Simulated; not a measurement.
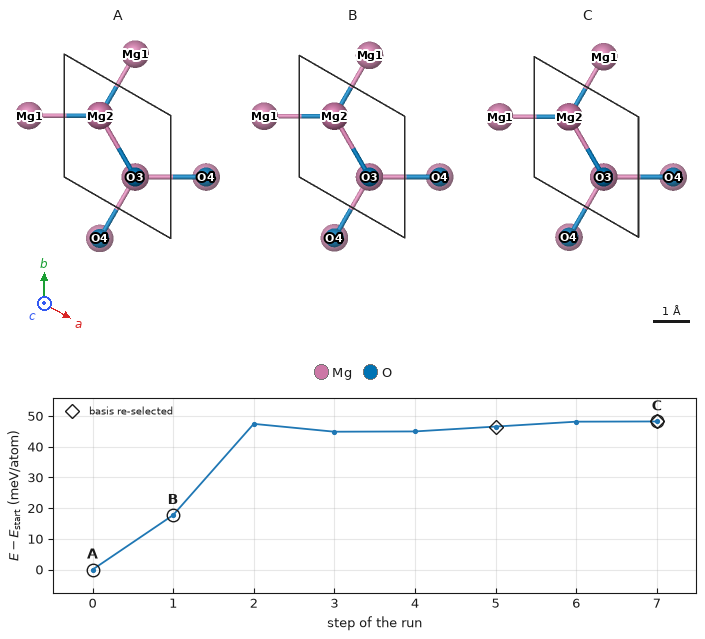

Frames of a relaxation of a crystal of MgO (set up in P6_3/mmc), marked on the history of the run. A ball-and-stick model of the cell of the calculation, seen along the c axis.

Case: relaxed at 18 GPa.

These are results of an electronic-structure code, DFT PBEsol, scalar-relativistic, plane waves, PAW, not measurements. Settings: plane-wave cutoff 420 eV; k-point mesh 12 × 12 × 6; occupations fixed; target pressure 18 GPa; no spin polarisation; cell and atoms relaxed; force threshold 0.001 eV/Å; at most 60 steps.

**Describe the path.**

Over 5 accepted moves (7 points after the start) the energy rises by 48.2 meV per atom. With the target pressure of 18 GPa, the enthalpy E + pV changes by −22.8 meV per atom. All forces vanish by symmetry, so only the cell relaxes. The pressure goes from 6.99 to 17.99 GPa. At 2 points the geometry stayed and the basis and grid were re-selected for the new cell (energy shift of 1.6 meV per atom at most each time). No atom moves by more than 0.005 Å relative to the cell. Cell: a = b 3.435 → 3.363 Å (−2.1 %), c 4.133 → 4.054 Å (−1.9 %). Volume −6.0 %. Among the contacts that change: Mg1–Mg2 2.864 → 2.807 Å, Mg1–O4 1.983 → 1.942 Å, Mg1–O3 2.066 → 2.027 Å. The space group stays P6_3/mmc (No. 194). Cost: 25 s on 1 thread of Arm Neoverse V1 (shared host), peak memory 0.34 GiB. Energy changes below include the shifts from bases selected anew. From step 0 to 1: volume −3.0 %, energy +17.8 meV per atom. From step 1 to 7: volume −3.1 %, energy +30.5 meV per atom.
